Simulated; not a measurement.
A periodic structure is given below.

```
P K Be
1.0
     5.54394    0.00000    0.00000
    -2.77197    4.80119    0.00000
     0.00000    0.00000   24.93383
P K Be
6 12 3
Direct
  0.00000 0.00000 0.07885
  0.66667 0.33333 0.25448
  0.66667 0.33333 0.41218
  0.33333 0.66667 0.58782
  0.33333 0.66667 0.74552
  0.00000 0.00000 0.92115
  0.33333 0.66667 0.04329
  0.33333 0.66667 0.29005
  0.00000 0.00000 0.20862
  0.66667 0.33333 0.12471
  0.00000 0.00000 0.37662
  0.00000 0.00000 0.62338
  0.66667 0.33333 0.54195
  0.33333 0.66667 0.45805
  0.66667 0.33333 0.70995
  0.66667 0.33333 0.95671
  0.33333 0.66667 0.87529
  0.00000 0.00000 0.79138
  0.00000 0.00000 0.00000
  0.66667 0.33333 0.33333
  0.33333 0.66667 0.66667
```

> Summarise the structure in words.

It has the composition K₄BeP₂. The symmetry is that of R-3m (No. 166), on a rhombohedral (trigonal R) lattice. With Z = 3, the cell contains 12 K, 3 Be, 6 P. P is linked to seven K and one Be in a distorted cubic arrangement (3.24 to 3.40 Å to K, 1.97 Å to Be). Each Be atom has six K and two P in a distorted cubic arrangement (3.38 Å to K, 1.97 Å to P) around it. K takes two kinds of site: 6c with three P and three Be (3.32 Å to P, 3.38 Å to Be); 6c with four P in a tetrahedral arrangement at 3.24 to 3.40 Å. With all bonds counted the structure is a three-dimensional framework. Leaving out the bonds to K, what remains is separate BeP2 groups.

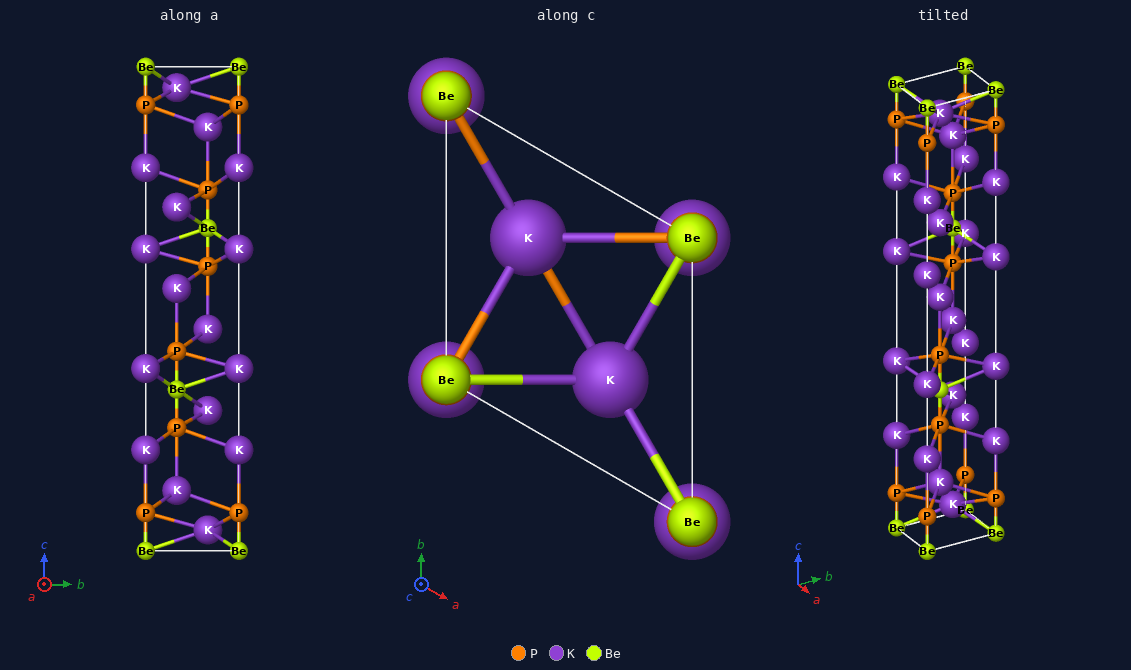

We look at a ball-and-stick model of the crystal along the a axis, along the c axis and slightly off an axis. Thin lines show the conventional unit cell, with boundary atoms drawn in all their periodic places. Colours: potassium purple, beryllium green, phosphorus orange.

Where the cell comes from: a structure as deposited in the Crystallography Open Database, scaled to 97.7 % of the listed volume. No relaxation was applied. A calculation with the program used it as input.

Time and hardware: the run behind this (7 atoms in its input) took 97 s (wall time) on one thread (processor not recorded). Command: `dft run input.yaml --threads 1 --pin off --max-ram 2560MiB --backend cpu --events-out ev --progress --plain --runs-dir out`. The program was a development build.
